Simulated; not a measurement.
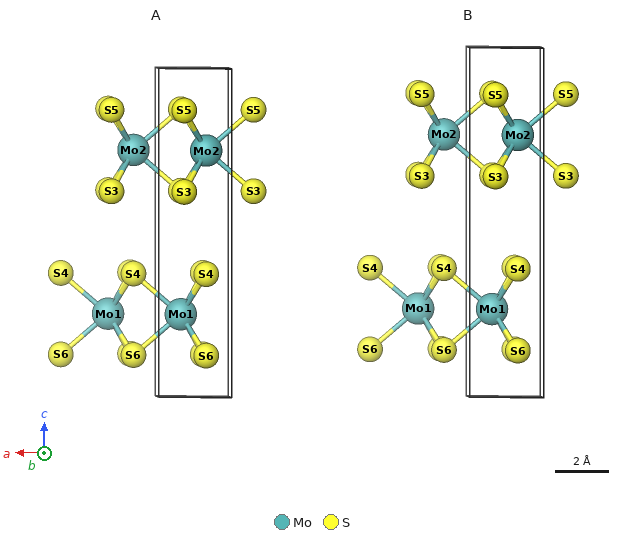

Two geometries of crystalline MoS2 (set up in P6_3/mmc), drawn at one scale. One is the start of a relaxation, the other its converged end. A ball-and-stick model of the cell of the calculation, repeated 2 × 1 × 1 with one cell outlined, seen from a free direction.

Level of theory: DFT PBEsol, scalar-relativistic, plane waves, PAW. Settings: plane-wave cutoff 420 eV; k-point mesh 12 × 12 × 2; occupations gaussian; smearing width 0.02 eV; no spin polarisation; cell and atoms relaxed; force threshold 0.005 eV/Å; at most 80 steps.

### Which one is relaxed?

Structure A is the relaxed one. The largest moves relative to the cell, 0.088 Å, are those of S3, S4, S5 and S6. S4 goes along +c. Mo stays in place. The drawn cell changes as follows: a = b 3.192 → 3.141 Å (−1.6 %), c 13.378 → 12.585 Å (−5.9 %); the volume changes by −8.9 %. Near-neighbour distances that change, for instance: Mo1–S4 2.417 → 2.392 Å. The space group stays P6_3/mmc (No. 194). After 5 accepted moves (7 points after the start) the energy has fallen by 13.8 meV per atom. The largest force component goes from 0.4 to 0.00061 eV/Å. The pressure goes from −4.78 to 0.00 GPa. The line search rejected the trial step at point 1 of the run, counted from 0. The SCF was repeated once at an unchanged geometry on a basis and grid sized afresh for the cell, which shifted the energy by 0.1 meV per atom at most. The run took 52 s on 1 thread of Oxide Virtual Turin-like Processor (Zen 5), with other jobs on the host, peak memory 0.48 GiB.

Limits of the set-up: without a dispersion correction the spacing of layers or molecules that only dispersion holds together is unreliable.
